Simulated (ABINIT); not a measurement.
# NaTiO2: optical-spectrum calculation (part 2 of 2)

The same run, continued: NaTiO2 (R-3m, 4 atoms in the cell); Kohn-Sham DFT of a periodic cell, PBE, SPMS NC PBE v1.0, no spin polarisation (ABINIT 10.8.3); cutoff 952.4 eV, 12×12×12 k-mesh, fermi-dirac of 0.05 eV. The structure derives from a Materials Project entry.

Geometry of the input (Å; fractional positions):
```
1.5066  0.8698  5.3990
-1.5066  0.8698  5.3990
0.0000  -1.7397  5.3990
Ti 0.5000  0.5000  0.5000
Na 0.0000  0.0000  0.0000
O  0.2362  0.2362  0.2362
O  0.7638  0.7638  0.7638
```

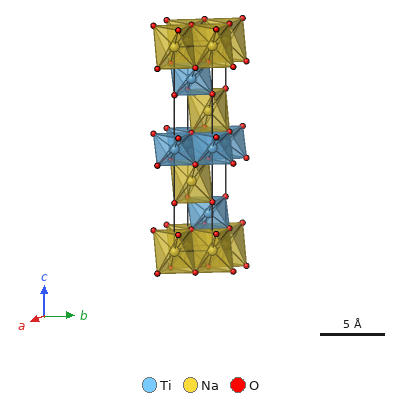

Figure 1. The structure (polyhedral view of the cell 3 times as large as that of the calculation, set on its symmetry axes, seen slightly off an axis; polyhedra are completed across the faces of the cell).

The program's output, continued
```
 ------------------------------------------------
 Atom  Sphere_radius  Integrated_density
    1        2.00000          9.49007283
    2        2.00000          7.99419588
    3        2.00000          6.25489796
    4        2.00000          6.25489796
================================================================================

 ----iterations are completed or convergence reached----

 Mean square residual over all n,k,spin=   61.310E-08; max=  20.030E-04
 reduced coordinates (array xred) for    4 atoms
       0.500000000000      0.500000000000      0.500000000000
       0.000000000000      0.000000000000      0.000000000000
       0.236196390000      0.236196390000      0.236196390000
       0.763803610000      0.763803610000      0.763803610000
 rms dE/dt=  1.7248E-02; max dE/dt=  2.4392E-02; dE/dt below (all hartree)
    1       0.000000000000      0.000000000000      0.000000000000
    2       0.000000000000      0.000000000000      0.000000000000
    3      -0.024392036354     -0.024392036354     -0.024392036354
    4       0.024392036354      0.024392036354      0.024392036354

 cartesian coordinates (angstrom) at end:
    1      0.00000000000000     0.00000000029895     8.09856823447751
    2      0.00000000000000     0.00000000000000     0.00000000000000
    3      0.00000000000000     0.00000000014122     3.82570516230452
    4      0.00000000000000     0.00000000045668    12.37143130665049

 cartesian forces (hartree/bohr) at end:
    1     -0.00000000000000     0.00000000000000    -0.00000000000000
    2     -0.00000000000000     0.00000000000000    -0.00000000000000
    3     -0.00000000000000    -0.00000000000009     0.00239073921157
    4      0.00000000000000     0.00000000000009    -0.00239073921157
 frms,max,avg= 9.7601520E-04 2.3907392E-03   0.000E+00  0.000E+00  0.000E+00 h/b

 cartesian forces (eV/Angstrom) at end:
    1     -0.00000000000000     0.00000000000000    -0.00000000000000
    2     -0.00000000000000     0.00000000000000    -0.00000000000000
    3     -0.00000000000000    -0.00000000000448     0.12293675313913
    4      0.00000000000000     0.00000000000448    -0.12293675313913
 frms,max,avg= 5.0188719E-02 1.2293675E-01   0.000E+00  0.000E+00  0.000E+00 e/A
 length scales= 10.719281505658 10.719281505658 10.719281505469 bohr
              =  5.672399486200  5.672399486200  5.672399486100 angstroms
 Fermi (or HOMO) energy (hartree) =   0.27733   Average Vxc (hartree)=  -0.41570
 Eigenvalues (hartree) for nkpt= 189  k points:
 kpt#   1, nband= 21, wtk=  0.00058, kpt=  0.0000  0.0000  0.0000 (reduced coord)
  -1.86892   -1.65928   -0.99634   -0.99035   -0.99035   -0.63124   -0.62702   -0.62702
  -0.47680   -0.42957   -0.00577    0.05952    0.05952    0.12194    0.13802    0.13802
   0.28326    0.28326    0.30623    0.35193    0.38724
      occupation numbers for kpt#   1
   2.00000    2.00000    2.00000    2.00000    2.00000    2.00000    2.00000    2.00000
   2.00000    2.00000    2.00000    2.00000    2.00000    2.00000    2.00000    2.00000
   0.07607    0.07607    0.00000    0.00000    0.00000
 prteigrs : prtvol=0 or 1, do not print more k-points.

--- !EnergyTerms
iteration_state     : {dtset: 1, }
comment             : Components of total free energy in Hartree
kinetic             :  6.46174135453737E+01
hartree             :  3.03158427424460E+01
xc                  : -2.31379789060334E+01
Ewald energy        : -9.54016420792049E+01
psp_core            :  5.60733274942678E+00
local_psp           : -9.44458291561471E+01
non_local_psp       : -2.12621431460533E+01
internal            : -1.33707004250192E+02
'-kT*entropy'       : -7.59609116883803E-04
total_energy        : -1.33707763859309E+02
total_energy_eV     : -3.63837360646208E+03
band_energy         : -1.75026391357123E+01
...

 Cartesian components of stress tensor (hartree/bohr^3)
  sigma(1 1)=  3.91239942E-05  sigma(3 2)= -1.43129627E-12
  sigma(2 2)=  3.91239946E-05  sigma(3 1)=  0.00000000E+00
  sigma(3 3)= -1.81018857E-04  sigma(2 1)=  0.00000000E+00

-Cartesian components of stress tensor (GPa)         [Pressure=  1.0079E+00 GPa]
- sigma(1 1)=  1.15106765E+00  sigma(3 2)= -4.21101901E-08
- sigma(2 2)=  1.15106766E+00  sigma(3 1)=  0.00000000E+00
- sigma(3 3)= -5.32575863E+00  sigma(2 1)=  0.00000000E+00

================================================================================
== DATASET  2 ==================================================================

--- !DatasetInfo
iteration_state: {dtset: 2, }
dimensions: {natom: 4, nkpt: 189, mband: 26, nsppol: 1, nspinor: 1, nspden: 1, mpw: 2864, }
cutoff_energies: {ecut:  35.0, pawecutdg:  -1.0, }
electrons: {nelect:   3.30000000E+01, charge:   0.00000000E+00, occopt:   3.00000000E+00, tsmear:   1.83747000E-03, }
meta: {optdriver: 0, ionmov: 0, optcell: 0, iscf: -3, paral_kgb: 0, }
...

 mkfilename : getden/=0, take file _DEN from output of DATASET   1.

 Exchange-correlation functional for the present dataset will be:
  GGA: Perdew-Burke-Ernzerhof functional - ixc=11
  J.P.Perdew, K.Burke, M.Ernzerhof, PRL 77, 3865 (1996)

 Real(R)+Recip(G) space primitive vectors, cartesian coordinates (Bohr,Bohr^-1):
 R(1)=  2.8470452  1.6437423 10.2027173  G(1)=  0.1756207  0.1013946  0.0326710
 R(2)= -2.8470452  1.6437423 10.2027173  G(2)= -0.1756207  0.1013946  0.0326710
 R(3)=  0.0000000 -3.2874847 10.2027173  G(3)=  0.0000000 -0.2027893  0.0326710
 Unit cell volume ucvol=  2.8648059E+02 bohr^3
 Angles (23,13,12)=  3.08052608E+01  3.08052608E+01  3.08052608E+01 degrees

 getcut: wavevector=  0.0000  0.0000  0.0000  ngfft=  60  60  60
         ecut(hartree)=     35.000   => boxcut(ratio)=   2.10211
--------------------------------------------------------------------------------

================================================================================

--- !BeginCycle
iteration_state: {dtset: 2, }
solver: {iscf: -3, nstep: 120, nline: 4, wfoptalg: 0, }
tolerances: {tolwfr: 1.00E-12, }
...

     iter   Etot(hartree)      deltaE(h)  residm     vres2
 Non-SCF case, kpt    1 (  0.00000  0.00000  0.00000), residuals and eigenvalues=
  3.47E-13  3.80E-13  7.78E-13  3.02E-13  1.35E-13  1.01E-13  4.93E-13  6.89E-13
  3.09E-13  1.75E-13  4.95E-13  1.34E-13  4.32E-13  3.07E-13  1.50E-13  1.65E-13
  4.12E-13  4.60E-13  5.12E-13  2.25E-13  4.17E-13  9.34E-13  6.75E-13  3.43E-13
  1.05E-09  2.82E-06
 -1.8689E+00 -1.6593E+00 -9.9634E-01 -9.9035E-01 -9.9035E-01 -6.3124E-01
 -6.2702E-01 -6.2702E-01 -4.7680E-01 -4.2957E-01 -5.7668E-03  5.9522E-02
  5.9522E-02  1.2194E-01  1.3802E-01  1.3802E-01  2.8326E-01  2.8326E-01
  3.0623E-01  3.5193E-01  3.8724E-01  3.8724E-01  4.9826E-01  5.7081E-01
  7.9650E-01  8.6082E-01
 prteigrs : prtvol=0 or 1, do not print more k-points.

--- !ResultsGS
iteration_state: {dtset: 2, }
comment   : Summary of ground state results
lattice_vectors:
- [  2.8470452,   1.6437423,  10.2027173, ]
- [ -2.8470452,   1.6437423,  10.2027173, ]
- [  0.0000000,  -3.2874847,  10.2027173, ]
lattice_lengths: [  10.71928,   10.71928,   10.71928, ]
lattice_angles: [ 30.805,  30.805,  30.805, ] # degrees, (23, 13, 12)
lattice_volume:   2.8648059E+02
convergence: {deltae:  0.000E+00, res2:  0.000E+00, residm:  9.997E-13, diffor:  0.000E+00, }
etotal    :  -1.33707764E+02
entropy   :   0.00000000E+00
fermie    :   2.77328478E-01
cartesian_stress_tensor: null
pressure_GPa: null
xred      :
- [  5.0000E-01,   5.0000E-01,   5.0000E-01, Ti]
- [  0.0000E+00,   0.0000E+00,   0.0000E+00, Na]
- [  2.3620E-01,   2.3620E-01,   2.3620E-01,  O]
- [  7.6380E-01,   7.6380E-01,   7.6380E-01,  O]
cartesian_forces: null
force_length_stats: {min: null, max: null, mean: null, }
...

 Integrated electronic density in atomic spheres:
 ------------------------------------------------
 Atom  Sphere_radius  Integrated_density
    1        2.00000          9.49007279
    2        2.00000          7.99419589
    3        2.00000          6.25489795
    4        2.00000          6.25489795
================================================================================

 ----iterations are completed or convergence reached----

 Mean square residual over all n,k,spin=   44.287E-14; max=  99.970E-14
 reduced coordinates (array xred) for    4 atoms
       0.500000000000      0.500000000000      0.500000000000
       0.000000000000      0.000000000000      0.000000000000
       0.236196390000      0.236196390000      0.236196390000
       0.763803610000      0.763803610000      0.763803610000

 cartesian coordinates (angstrom) at end:
    1      0.00000000000000     0.00000000029895     8.09856823447751
    2      0.00000000000000     0.00000000000000     0.00000000000000
    3      0.00000000000000     0.00000000014122     3.82570516230452
    4      0.00000000000000     0.00000000045668    12.37143130665049
 length scales= 10.719281505658 10.719281505658 10.719281505469 bohr
              =  5.672399486200  5.672399486200  5.672399486100 angstroms
 Eigenvalues (hartree) for nkpt= 189  k points:
 kpt#   1, nband= 26, wtk=  0.00058, kpt=  0.0000  0.0000  0.0000 (reduced coord)
  -1.86892   -1.65928   -0.99634   -0.99035   -0.99035   -0.63124   -0.62702   -0.62702
  -0.47680   -0.42957   -0.00577    0.05952    0.05952    0.12194    0.13802    0.13802
   0.28326    0.28326    0.30623    0.35193    0.38724    0.38724    0.49826    0.57081
   0.79650    0.86082
      occupation numbers for kpt#   1
   2.00000    2.00000    2.00000    2.00000    2.00000    2.00000    2.00000    2.00000
   2.00000    2.00000    2.00000    2.00000    2.00000    2.00000    2.00000    2.00000
   0.07607    0.07607    0.00000    0.00000    0.00000    0.00000    0.00000    0.00000
   0.00000    0.00000
 prteigrs : prtvol=0 or 1, do not print more k-points.

--- !EnergyTerms
iteration_state     : {dtset: 2, }
comment             : Components of total free energy in Hartree
kinetic             :  6.46174128463726E+01
hartree             :  3.03158427424460E+01
xc                  : -2.31379789060334E+01
Ewald energy        : -9.54016420792049E+01
psp_core            :  5.60733274942678E+00
local_psp           : -9.44458291561471E+01
non_local_psp       : -2.12621428265624E+01
internal            : -1.33707004629702E+02
'-kT*entropy'       : -7.59609103961121E-04
total_energy        : -1.33707764238806E+02
...

--- !EnergyTermsDC
iteration_state     : {dtset: 2, }
comment             : '"Double-counting" decomposition of free energy'
band_energy         : -1.75026390963572E+01
Ewald energy        : -9.54016420792049E+01
psp_core            :  5.60733274942678E+00
xc_dc               : -2.64100558240604E+01
internal            : -1.33707004250196E+02
'-kT*entropy'       : -7.59609103961121E-04
total_energy_dc     : -1.33707763859300E+02
...

================================================================================
== DATASET  3 ==================================================================

--- !DatasetInfo
iteration_state: {dtset: 3, }
dimensions: {natom: 4, nkpt: 189, mband: 22, nsppol: 1, nspinor: 1, nspden: 1, mpw: 2864, }
cutoff_energies: {ecut:  35.0, pawecutdg:  -1.0, }
electrons: {nelect:   3.30000000E+01, charge:   0.00000000E+00, occopt:   3.00000000E+00, tsmear:   1.83747000E-03, }
meta: {optdriver: 8, wfk_task: 7, }
...

 mkfilename : getwfk/=0, take file _WFK from output of DATASET   2.

 Exchange-correlation functional for the present dataset will be:
  GGA: Perdew-Burke-Ernzerhof functional - ixc=11
  J.P.Perdew, K.Burke, M.Ernzerhof, PRL 77, 3865 (1996)

--------------------------------------------------------------------------------

 Computation of velocity matrix elements (DDK)

 Parameters extracted from the Abinit header:
    ecut:     35.0
    nkpt:    1728
    mband:   26
    nsppol:  1
    nspinor: 1
    useylm:  0
    inclvkb: 2
    bmin: 1, bmax: 26
    Computing diagonal and off-diagonal matrix elements
    Between band index bmin: 1, bmax: 26

== END DATASET(S) ==============================================================
================================================================================

 -outvars: echo values of variables after computation  --------
            acell      1.0719281506E+01  1.0719281506E+01  1.0719281505E+01 Bohr
           etotal1    -1.3370776386E+02
           etotal2    -1.3370776386E+02
           etotal3     0.0000000000E+00
            fcart1    -0.0000000000E+00  2.1684043450E-19 -0.0000000000E+00
                      -0.0000000000E+00  2.1684043450E-19 -0.0000000000E+00
                      -4.5850064473E-19 -8.7201386334E-14  2.3907392116E-03
                       4.5850064473E-19  8.7200952653E-14 -2.3907392116E-03
            fcart3     0.0000000000E+00  0.0000000000E+00  0.0000000000E+00
                       0.0000000000E+00  0.0000000000E+00  0.0000000000E+00
                       0.0000000000E+00  0.0000000000E+00  0.0000000000E+00
                       0.0000000000E+00  0.0000000000E+00  0.0000000000E+00
            rprim      2.6560037840E-01  1.5334445000E-01  9.5180981220E-01
                      -2.6560037840E-01  1.5334445000E-01  9.5180981220E-01
                       0.0000000000E+00 -3.0668889990E-01  9.5180981220E-01
           strten1     3.9123994233E-05  3.9123994550E-05 -1.8101885654E-04
                      -1.4312962682E-12  0.0000000000E+00  0.0000000000E+00
           strten3     0.0000000000E+00  0.0000000000E+00  0.0000000000E+00
                       0.0000000000E+00  0.0000000000E+00  0.0000000000E+00
           xangst      0.0000000000E+00  2.9895417031E-10  8.0985682345E+00
                       0.0000000000E+00  0.0000000000E+00  0.0000000000E+00
                       2.2687716723E-17  1.4122379452E-10  3.8257051623E+00
                       5.2996915016E-17  4.5668470784E-10  1.2371431307E+01
             xred      5.0000000000E-01  5.0000000000E-01  5.0000000000E-01
                       0.0000000000E+00  0.0000000000E+00  0.0000000000E+00
                       2.3619639000E-01  2.3619639000E-01  2.3619639000E-01
                       7.6380361000E-01  7.6380361000E-01  7.6380361000E-01
 Calculation completed.
```

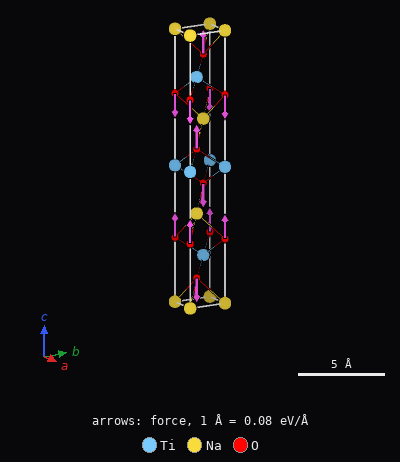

Figure 2. Forces on the atoms as pink arrows (ball-and-stick view of the cell 3 times as large as that of the calculation, set on its symmetry axes, seen slightly off an axis). The largest act on O3, O4 (0.12 eV/Å). Atoms are counted from 1 in the order of the input and aren't labelled in the picture. The geometry is not a stationary point of this energy.

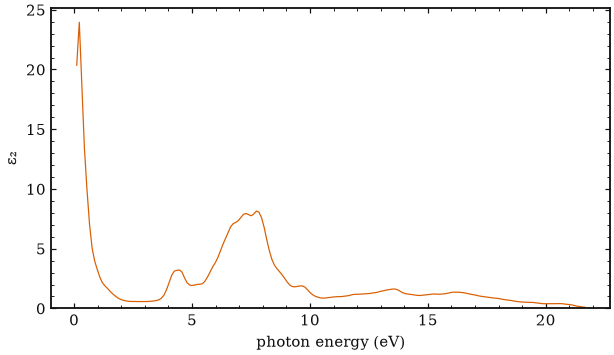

Figure 3. Imaginary part of the dielectric function (first component that the program prints). The highest peak, 24.0, lies at 0.22 eV.

Summary

- outcome: converged
- space group (tolerance 0.01 Å): R-3m (166)
- electrons treated: 33
- free energy: −3638.3736 eV
- Fermi energy of the self-consistent step: 7.546 eV
- gap on the k-point mesh: none (metallic)
- pressure: 1.01 GPa
- largest force (length of the vector): 0.123 eV/Å
- hardware: 4 threads of Arm Neoverse V2, 24 GiB of memory available, shared host
- wall time: 8 min (CPU time 32 min)
- peak memory: 3.1 GiB

Notes

Further notes kept with the run: Slow version without MPI-IO support. Processors send data to master. Points of doubt noted for this run: cutoff too low for stress; no intraband term. The cell holds an odd number of electrons but the run has no spin polarisation.
